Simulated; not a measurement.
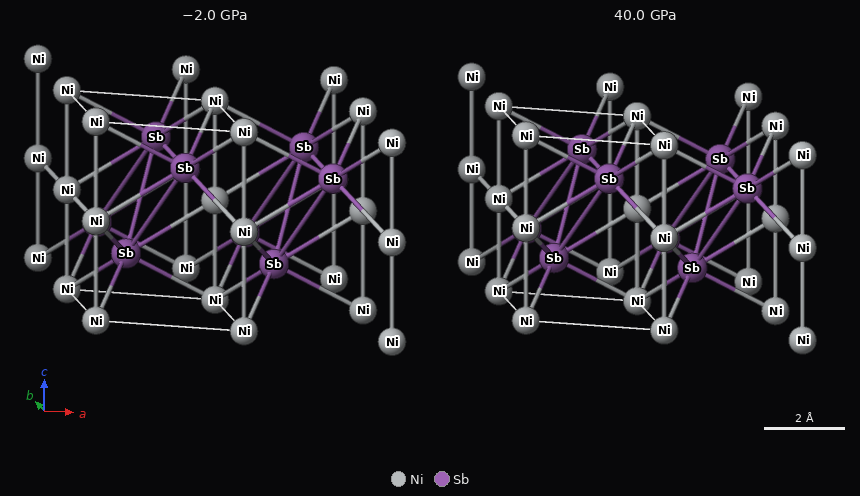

A crystal of NiSb (set up in P6_3/mmc), relaxed (cell and atoms) at several target pressures. The picture shows the first and the last member. A ball-and-stick model of the cell of the calculation, repeated 2 × 2 × 1 with one cell outlined, seen slightly off an axis.

Computed with an electronic-structure code: DFT PBEsol, scalar-relativistic, plane waves, PAW. (plane-wave cutoff 420 eV; k-point mesh 12 × 12 × 8 at −2.0 to 20.0, 12 × 12 × 10 at 40.0 GPa; occupations gaussian; smearing width 0.1 eV; no spin polarisation; cell and atoms relaxed; force threshold 0.008 eV/Å)

```tsv
pressure (GPa)	volume (Å³/atom)	a (Å)	c (Å)
−2.0	17.104	3.937	5.097
0.0	16.834	3.916	5.070
2.0	16.589	3.897	5.045
5.0	?	?	?
10.0	15.778	3.832	4.962
20.0	14.997	3.768	4.879
40.0	13.893	3.678	4.743
```

Q: Estimate the missing row from the others, and compare with the calculation.

A: Murnaghan's form V = V₀(1 + B′P/B₀)^(−1/B′), with V₀ = 16.834 Å³ from the row at zero pressure, fits the other rows with B₀ = 133 GPa and B′ = 4.37 (largest miss 0.006 Å³). At 5.0 GPa it gives 16.834 × (1 + 4.37 × 5.0/133)^(−1/4.37) = 16.258 Å³ per atom. The calculation gives 16.258 Å³/atom (a = 3.871 Å, c = 5.011 Å). The estimate is right to the digits shown. From the first member to the last: Sb–Sb 3.415 → 3.183 Å, Ni–Ni 2.549 → 2.371 Å, Ni–Sb 2.606 → 2.432 Å.

The whole series:

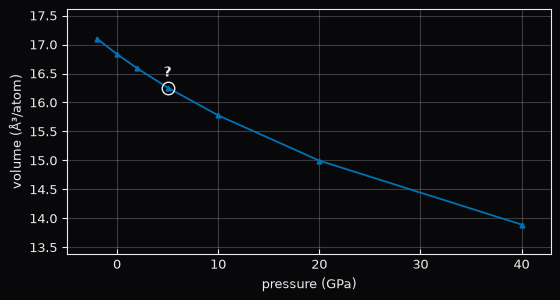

Whether another phase lies lower wasn't checked.

Limits of the set-up: an element that often carries a moment was run without spin polarisation.

Run times: 7 of the runs behind this (inputs of 4 atoms) took 43 to 68 s of wall time each (median 53 s), on one thread of Arm Neoverse V2 or Intel Xeon Platinum 8259CL (Skylake/Cascade Lake). Among them: PBEsol cell relaxation, 68 s. Launch command: `dft run input.yaml --threads 1 --pin off --max-ram 2560MiB --backend cpu --events-out ev --progress --plain --runs-dir out`. The hosts were shared, and the program was a development build.
